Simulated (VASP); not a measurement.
## Molecular dynamics, with input and output: AlN (part 3 of 7)

Continued. System: AlN (P6₃mc, 16 atoms in the cell). Method: Kohn-Sham DFT of a periodic cell, PBE with TS, VASP PAW PBE potentials, recommended, no spin polarisation (VASP 6.6.1); cutoff 420 eV, 2×2×2 k-mesh, tetrahedron occupations. The structure derives from an entry of the Crystallography Open Database.

Geometry of the input (Å; fractional positions):
```
6.2260  0.0000  0.0000
-3.1130  5.3919  0.0000
0.0000  0.0000  4.9810
Al 0.3333  0.1667  0.5000
Al 0.3333  0.6667  0.5000
Al 0.8333  0.1667  0.5000
Al 0.8333  0.6667  0.5000
Al 0.1667  0.3333  0.0000
Al 0.1667  0.8333  0.0000
Al 0.6667  0.3333  0.0000
Al 0.6667  0.8333  0.0000
N  0.3333  0.1667  0.8800
N  0.3333  0.6667  0.8800
N  0.8333  0.1667  0.8800
N  0.8333  0.6667  0.8800
N  0.1667  0.3333  0.3800
N  0.1667  0.8333  0.3800
N  0.6667  0.3333  0.3800
N  0.6667  0.8333  0.3800
```

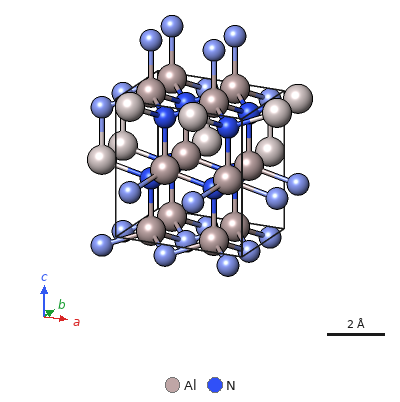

*The input geometry (ball-and-stick view of the cell of the calculation, seen slightly off an axis; neighbours outside the cell are drawn fainter).*

Parts of OUTCAR, continued:
```
  ion indices of the primitive-cell ions
   primitive index   ion index
                 1           1
                 2           2
                 3           3
                 4           4
                 5           5
                 6           6
                 7           7
                 8           8
                 9           9
                10          10
                11          11
                12          12
                13          13
                14          14
                15          15
                16          16

----------------------------------------------------------------------------------------

 KPOINTS: k-points

Automatic generation of k-mesh.
 Grid dimensions read from file:
 generate k-points for:    2    2    2

 Generating k-lattice:

  Cartesian coordinates                     Fractional coordinates (reciprocal lattice)
     0.080308384  0.046366067  0.000000000     0.500000000  0.000000000  0.000000000
     0.000000000  0.092732134  0.000000000     0.000000000  0.500000000  0.000000000
     0.000000000  0.000000000  0.100381450     0.000000000  0.000000000  0.500000000

  Length of vectors
     0.092732134  0.092732134  0.100381450

  Shift w.r.t. Gamma in fractional coordinates (k-lattice)
     0.000000000  0.000000000  0.000000000

 TETIRR: Found     24 inequivalent tetrahedra from       48

 Subroutine IBZKPT returns following result:
 ===========================================

 Found      8 irreducible k-points:

 Following reciprocal coordinates:
            Coordinates               Weight
  0.000000  0.000000  0.000000      1.000000
  0.500000  0.000000  0.000000      1.000000
  0.000000  0.500000  0.000000      1.000000
  0.500000  0.500000  0.000000      1.000000
  0.000000  0.000000  0.500000      1.000000
  0.500000  0.000000  0.500000      1.000000
  0.000000  0.500000  0.500000      1.000000
  0.500000  0.500000  0.500000      1.000000
   k-points           NKPTS =      8   k-points in BZ     NKDIM =      8   number of bands    NBANDS=     41
   number of dos      NEDOS =    301   number of ions     NIONS =     16
   total plane-waves  NPLWV =  28672
   dimension x,y,z NGX =    32 NGY =   32 NGZ =   28
   dimension x,y,z NGXF=    64 NGYF=   64 NGZF=   56
   ions per type =               8   8
   NGX,Y,Z   is equivalent  to a cutoff of   8.54,  8.54,  9.35 a.u.
   NGXF,Y,Z  is equivalent  to a cutoff of  17.09, 17.09, 18.69 a.u.
 SYSTEM =  unknown system
   PREC   = normal    normal or accurate (medium, high low for compatibility)
   ISTART =      0    job   : 0-new  1-cont  2-samecut
   ICHARG =      2    charge: 1-file 2-atom 10-const
   ISPIN  =      1    spin polarized calculation?
   LNONCOLLINEAR =      F non collinear calculations
   LSORBIT =      F    spin-orbit coupling
   LASPH  =      T    aspherical Exc in radial PAW
   ENCUT  =  420.0 eV  30.87 Ry    5.56 a.u.  10.40 10.40  8.32*2*pi/ulx,y,z
   NELM   =    100;   NELMIN=  4; NELMDL= -5     # of ELM steps
   EDIFF  = 0.1E-04   stopping-criterion for ELM
   LREAL  =      T    real-space projection
   EDIFFG = 0.1E-03   stopping-criterion for IOM
   NSW    =     50    number of steps for IOM
   IBRION =      0    ionic relax: 0-MD 1-quasi-New 2-CG
   NFREE  =      0    steps in history (QN), initial steepest desc. (CG)
   ISIF   =      2    stress and relaxation
   ISYM   =      0    0-nonsym 1-usesym 2-fastsym
   POTIM  = 2.0000    time-step for ionic-motion
   TEBEG  =  300.0;   TEEND  = 300.0 temperature during run
   PSTRESS=    0.0 pullay stress
   NELECT =      64.0000    total number of electrons
   NUPDOWN=      -1.0000    fix difference up-down
   EMIN   =  10.00;   EMAX   =-10.00  energy-range for DOS
   EFERMI =   0.00;   METHOD = LEGACY
   ISMEAR =    -5;   SIGMA  =   0.05  broadening in eV -4-tet -1-fermi 0-gaus
   EFERMI_NEDOS =   21; number of points for ismear=-14 and -15
   IALGO  =     68    algorithm
   IMIX   =      4    mixing-type and parameters
     AMIX     =   0.40;   BMIX     =  1.00
     AMIX_MAG =   1.60;   BMIX_MAG =  1.00
  volume/ion in A,a.u.               =      10.45        70.52
  Fermi-wavevector in a.u.,A,eV,Ry     =   1.188629  2.246183 19.222843  1.412839
  Thomas-Fermi vector in A             =   2.324754
   LORBIT       =      0    0 simple, 1 ext, 2 COOP (PROOUT), +10 PAW based schemes
   GGA     = PE    functional components
   LHFCALC =     F    Hartree Fock is set to
   AEXX    =    0.0000 exact exchange contribution
   IVDW    =     2    specifies the selected vdW correction
   LEPSILON=     F    determine dielectric tensor
   LRPA    =     F    only Hartree local field effects (RPA)
 molecular dynamics for ions
 non-spin polarized calculation
 RMM-DIIS sequential band-by-band and
 Fermi weights with tetrahedron method with Bloechl corrections
  energy-cutoff  :      420.00
  volume of cell :      167.21
 maximum number of plane-waves:      3269
   NGX = 21   NGY = 21   NGZ = 17

--------------------------------------- Ionic step        1  -------------------------------------------

 number of electron      63.9999975 magnetization

 Free energy of the ion-electron system (eV)
  ---------------------------------------------------
  ext. energy  EPLUGINS =         0.00000000
  ---------------------------------------------------
  free energy    TOTEN  =      -118.97905496 eV

  energy without entropy =     -118.97905496  energy(sigma->0) =     -118.97905496

------------------------ aborting loop because EDIFF is reached ----------------------------------------

  Tkatchenko/Scheffler method for vdW energy calculation

  Number of pair interactions contributing to vdW energy:  426120

  Edisp (eV):   -4.77139

  FORCE on cell =-STRESS in cart. coord.  units (eV):
  Direction    XX          YY          ZZ          XY          YZ          ZX
  --------------------------------------------------------------------------------------
  -------------------------------------------------------------------------------------
  Total      -3.15575    -3.18589    -3.06264    -0.02591     0.00004    -0.00003
  in kB     -30.23767   -30.52644   -29.34548    -0.24826     0.00034    -0.00027
  external pressure =      -30.04 kB  Pullay stress =        0.00 kB

 VOLUME and BASIS-vectors are now :
 -----------------------------------------------------------------------------
  energy-cutoff  :      420.00
  volume of cell :      167.21
      direct lattice vectors                 reciprocal lattice vectors
     6.226000000  0.000000000  0.000000000     0.160616768  0.092732134  0.000000000
    -3.113000000  5.391874164  0.000000000     0.000000000  0.185464269  0.000000000
     0.000000000  0.000000000  4.981000000     0.000000000  0.000000000  0.200762899

 POSITION                                       TOTAL-FORCE (eV/Angst)
 -----------------------------------------------------------------------------------
      1.55650      0.89865      2.49050         0.000027      0.000047     -0.190168
     -0.00000      3.59458      2.49050         0.000059     -0.000082     -0.190175
      4.66950      0.89865      2.49050         0.000042      0.000019     -0.190172
      3.11300      3.59458      2.49050         0.000021     -0.000073     -0.190181
     -0.00000      1.79729      0.00000         0.000015      0.000037     -0.190164
     -1.55650      4.49323      0.00000        -0.000024      0.000052     -0.190180
      3.11300      1.79729      0.00000        -0.000093      0.000023     -0.190177
      1.55650      4.49323      0.00000        -0.000046     -0.000017     -0.190162
      1.55650      0.89865      4.38328         0.000029     -0.000034      0.194585
     -0.00000      3.59458      4.38328         0.000063      0.000005      0.194682
      4.66950      0.89865      4.38328         0.000046     -0.000064      0.194585
      3.11300      3.59458      4.38328         0.000025      0.000026      0.194655
     -0.00000      1.79729      1.89278        -0.000084      0.000009      0.194651
     -1.55650      4.49323      1.89278        -0.000011     -0.000004      0.194601
      3.11300      1.79729      1.89278         0.000035      0.000010      0.194659
      1.55650      4.49323      1.89278        -0.000074      0.000066      0.194662
 -----------------------------------------------------------------------------------
    total drift:                                0.000030      0.000020      0.035701

  FREE ENERGIE OF THE ION-ELECTRON SYSTEM (eV)
  ---------------------------------------------------
  free  energy   TOTEN  =      -123.7504426143 eV

  energy  without entropy=     -123.7504426143  energy(sigma->0) =     -123.75044261

  ENERGY OF THE ELECTRON-ION-THERMOSTAT SYSTEM (eV)
  ---------------------------------------------------
% ion-electron   TOTEN  =      -123.750443  see above
  kinetic energy EKIN   =         0.580964
  kin. lattice  EKIN_LAT=         0.000000  (temperature  299.63 K)
  nose potential ES     =         0.000000
  nose kinetic   EPS    =         0.000000
  ---------------------------------------------------
  total energy   ETOTAL =      -123.169478 eV

--------------------------------------- Ionic step        2  -------------------------------------------

 number of electron      63.9999982 magnetization

------------------------ aborting loop because EDIFF is reached ----------------------------------------

  Tkatchenko/Scheffler method for vdW energy calculation

  Number of pair interactions contributing to vdW energy:  425871

  Edisp (eV):   -4.77058

  FORCE on cell =-STRESS in cart. coord.  units (eV):
  Direction    XX          YY          ZZ          XY          YZ          ZX
  --------------------------------------------------------------------------------------
  -------------------------------------------------------------------------------------
  Total      -3.64487    -2.72802    -2.83330     0.22086     0.12996     0.18007
  in kB     -34.92431   -26.13927   -27.14799     2.11626     1.24522     1.72536
  external pressure =      -29.40 kB  Pullay stress =        0.00 kB

 VOLUME and BASIS-vectors are now :
 -----------------------------------------------------------------------------
  energy-cutoff  :      420.00
  volume of cell :      167.21
      direct lattice vectors                 reciprocal lattice vectors
     6.226000000  0.000000000  0.000000000     0.160616768  0.092732134  0.000000000
    -3.113000000  5.391874164  0.000000000     0.000000000  0.185464269  0.000000000
     0.000000000  0.000000000  4.981000000     0.000000000  0.000000000  0.200762899

 POSITION                                       TOTAL-FORCE (eV/Angst)
 -----------------------------------------------------------------------------------
      1.54924      0.90102      2.49080         0.320834     -0.064108     -0.194233
      0.00380      3.59227      2.48238         0.023992      0.080229      0.059145
      4.67645      0.89213      2.49309        -0.324045      0.326726     -0.253042
      3.10954      3.59494      2.49396         0.052293      0.130738     -0.349461
     -0.00023      1.79725      0.00405        -0.084839      0.000090     -0.187803
     -1.55522      4.49676      0.00020         0.032910     -0.207138     -0.256875
      3.10314      1.79292      0.00209         0.239377      0.042973     -0.338020
      1.55429      4.49295      4.98062         0.241225      0.031235     -0.164936
      1.55437      0.89857      4.38355        -0.058096     -0.059274      0.198607
      0.02065      3.59748      4.38753        -0.420051     -0.113171      0.117995
      4.66843      0.89142      4.37184         0.006357      0.173409      0.493194
      3.11392      3.58346      4.37049         0.033198      0.211602      0.480880
      0.00151      1.79339      1.91165        -0.036934      0.060205     -0.189021
     -1.54652      4.48826      1.89415        -0.201792      0.131009      0.166622
      3.11001      1.81758      1.88015         0.017422     -0.400154      0.434917
      1.55082      4.51132      1.89679         0.153741     -0.344777      0.021695
 -----------------------------------------------------------------------------------
    total drift:                               -0.004408     -0.000404      0.039666

  FREE ENERGIE OF THE ION-ELECTRON SYSTEM (eV)
  ---------------------------------------------------
  free  energy   TOTEN  =      -123.7164772378 eV

  energy  without entropy=     -123.7164772378  energy(sigma->0) =     -123.71647724

  ENERGY OF THE ELECTRON-ION-THERMOSTAT SYSTEM (eV)
  ---------------------------------------------------
% ion-electron   TOTEN  =      -123.716477  see above
  kinetic energy EKIN   =         0.548316
  kin. lattice  EKIN_LAT=         0.000000  (temperature  282.80 K)
  nose potential ES     =        -0.000017
  nose kinetic   EPS    =         0.000000
  ---------------------------------------------------
  total energy   ETOTAL =      -123.168178 eV

--------------------------------------- Ionic step        3  -------------------------------------------

 number of electron      63.9999999 magnetization

------------------------ aborting loop because EDIFF is reached ----------------------------------------

  Tkatchenko/Scheffler method for vdW energy calculation

  Number of pair interactions contributing to vdW energy:  425923

  Edisp (eV):   -4.77031

  FORCE on cell =-STRESS in cart. coord.  units (eV):
  Direction    XX          YY          ZZ          XY          YZ          ZX
  --------------------------------------------------------------------------------------
  -------------------------------------------------------------------------------------
  Total      -3.97511    -2.21888    -2.62992     0.46270     0.27998     0.36841
  in kB     -38.08856   -21.26076   -25.19927     4.43345     2.68270     3.52999
  external pressure =      -28.18 kB  Pullay stress =        0.00 kB

 VOLUME and BASIS-vectors are now :
 -----------------------------------------------------------------------------
  energy-cutoff  :      420.00
  volume of cell :      167.21
      direct lattice vectors                 reciprocal lattice vectors
     6.226000000  0.000000000  0.000000000     0.160616768  0.092732134  0.000000000
    -3.113000000  5.391874164  0.000000000     0.000000000  0.185464269  0.000000000
     0.000000000  0.000000000  4.981000000     0.000000000  0.000000000  0.200762899

 POSITION                                       TOTAL-FORCE (eV/Angst)
 -----------------------------------------------------------------------------------
      1.54244      0.90331      2.49082         0.620763     -0.141674     -0.181345
      0.00763      3.59008      2.47434         0.049263      0.155846      0.288886
      4.68294      0.88607      2.49531        -0.592315      0.651291     -0.290221
      3.10615      3.59548      2.49692         0.112717      0.255550     -0.495554
     -0.00058      1.79720      0.00782        -0.162297      0.000552     -0.197048
     -1.55390      4.50000      0.00004         0.065388     -0.399395     -0.300297
      3.09362      1.78861      0.00370         0.453486      0.088813     -0.471415
      1.55242      4.49272      4.97999         0.484970      0.083660     -0.123306
      1.55208      0.89834      4.38436        -0.113970     -0.115436      0.191154
      0.04014      3.60007      4.39210        -0.829068     -0.243812      0.029424
      4.66737      0.88467      4.36175         0.012741      0.330208      0.768761
      3.11494      3.57292      4.35903         0.065012      0.403304      0.746338
      0.00291      1.78965      1.93000        -0.082544      0.131308     -0.550285
     -1.53710      4.48365      1.89597        -0.394004      0.259172      0.127346
      3.10708      1.83677      1.86871         0.017141     -0.764814      0.640987
      1.54556      4.52847      1.90086         0.286509     -0.701670     -0.161489
 -----------------------------------------------------------------------------------
    total drift:                               -0.006207     -0.007095      0.021936

  FREE ENERGIE OF THE ION-ELECTRON SYSTEM (eV)
  ---------------------------------------------------
  free  energy   TOTEN  =      -123.6285572167 eV

  energy  without entropy=     -123.6285572167  energy(sigma->0) =     -123.62855722

  ENERGY OF THE ELECTRON-ION-THERMOSTAT SYSTEM (eV)
  ---------------------------------------------------
% ion-electron   TOTEN  =      -123.628557  see above
  kinetic energy EKIN   =         0.462326
  kin. lattice  EKIN_LAT=         0.000000  (temperature  238.45 K)
  nose potential ES     =        -0.000840
  nose kinetic   EPS    =         0.000091
  ---------------------------------------------------
  total energy   ETOTAL =      -123.166980 eV

[... ionic steps 4 to 47 ...]
```

The VASP run behind this (16 atoms in its input) took 9 min of wall time on one MPI rank of Intel Xeon Platinum 8375C (Ice Lake). Launch command: `mpirun -np 1 vasp_std > vasp.out`. The host was shared with other jobs.
